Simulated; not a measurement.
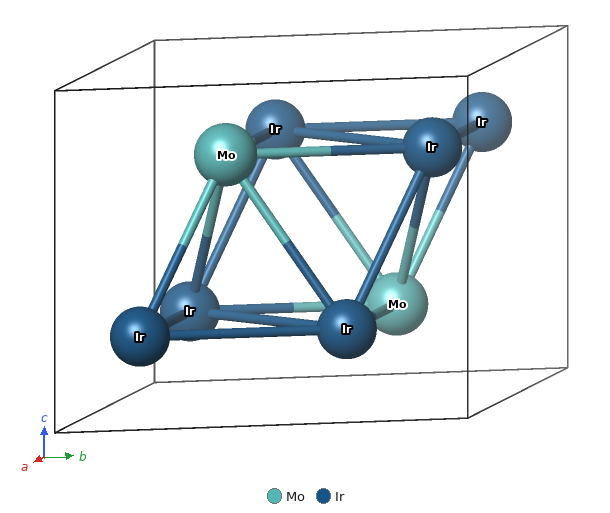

View slightly off an axis, drawn as a ball-and-stick model. Atoms at the boundary of the conventional unit cell (the box) are drawn once for each face, edge or corner they touch.

Edges and angles: a = 5.53 Å, b = 5.53 Å, c = 4.42 Å, α = 90.00°, β = 90.00°, γ = 120.00°.

> Formula?

MoIr₃. The cell holds 2 Mo, 6 Ir, counting shared atoms by their share.

> Determine the space group.

P6_3/mmc (No. 194), with Mo on 2c and Ir on 6h.

> What is the topology of the bonding, in broad terms?

The bonds build a three-dimensional framework.

Its origin is a structure as deposited in the Crystallography Open Database. The geometry comes from a coarse first relaxation with the program, DFT PBE, scalar-relativistic, plane waves, PAW.

Run time: the PBE cell relaxation behind this (8 atoms in its input) took 58 s of wall time on one thread of Arm Neoverse V1, with a peak memory of 0.47 GiB. The host was shared, so the time is rough. The program was a development build.
